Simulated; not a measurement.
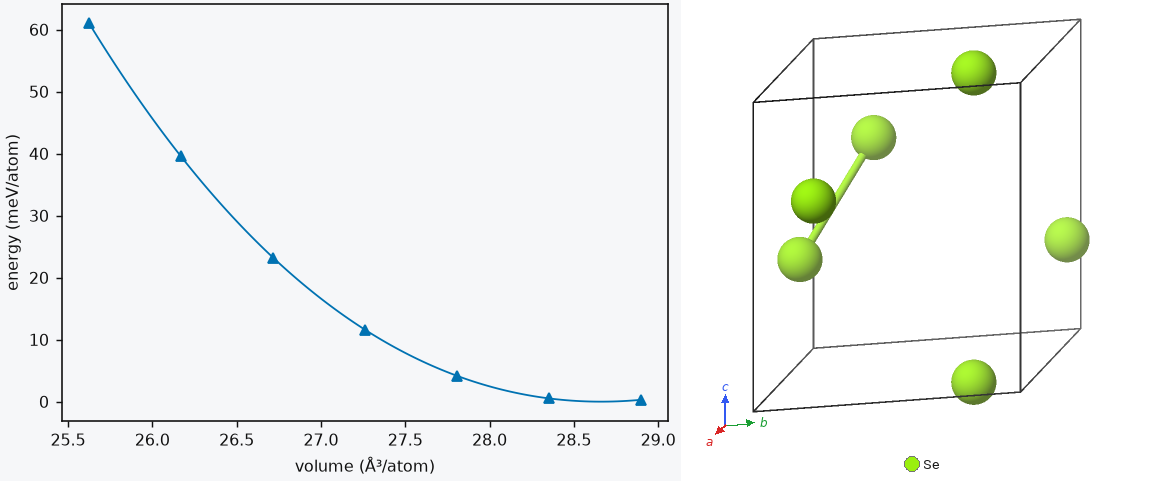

The picture above shows the energy against volume for Se, space group P3_121 (No. 152). The conventional cell is drawn beside the plot.

Starting cell:
```
CELL_PARAMETERS angstrom
4.36620 0.00000 0.00000
-2.18310 3.78124 0.00000
0.00000 0.00000 4.95360
ATOMIC_POSITIONS crystal
Se 0.77460 0.77460 0.00000
Se 0.00000 0.22540 0.66667
Se 0.22540 0.00000 0.33333
```

Computed with an electronic-structure code: plane-wave DFT, no spin polarisation; energies at scaled volumes of the given cell, shape and fractions fixed, counted from the fit's minimum, third-order Birch-Murnaghan fit. Level: PBE.

k mesh 7×7×6; occupations Fermi–Dirac; smearing width 0.05 eV; potentials built-in PAW; wave cutoff 420 eV; density cutoff 1680 eV.

From this curve and the settings, what does the calculation give for the pressure at the same points?

The pressure falls from 7.12 GPa at volume 25.63 Å³/atom to −0.40 GPa at 28.90 Å³/atom, and changes sign near 28.67 Å³/atom.

```json
{"volume (Å³/atom)": "25.63", "pressure (GPa)": "7.12"}
{"volume (Å³/atom)": "26.17", "pressure (GPa)": "5.52"}
{"volume (Å³/atom)": "26.72", "pressure (GPa)": "4.08"}
{"volume (Å³/atom)": "27.26", "pressure (GPa)": "2.78"}
{"volume (Å³/atom)": "27.81", "pressure (GPa)": "1.61"}
{"volume (Å³/atom)": "28.35", "pressure (GPa)": "0.55"}
{"volume (Å³/atom)": "28.90", "pressure (GPa)": "-0.40"}
```

Caveats: the atomic fractions, and in a volume scan the shape, are frozen while scaling, which makes layered, chain and framework solids too stiff.

Timing: the PBE equation of state behind this (3 atoms in its input) took 37 s (wall time) on 2 threads of Arm Neoverse V1. The host was shared with other jobs. The program was a development build.
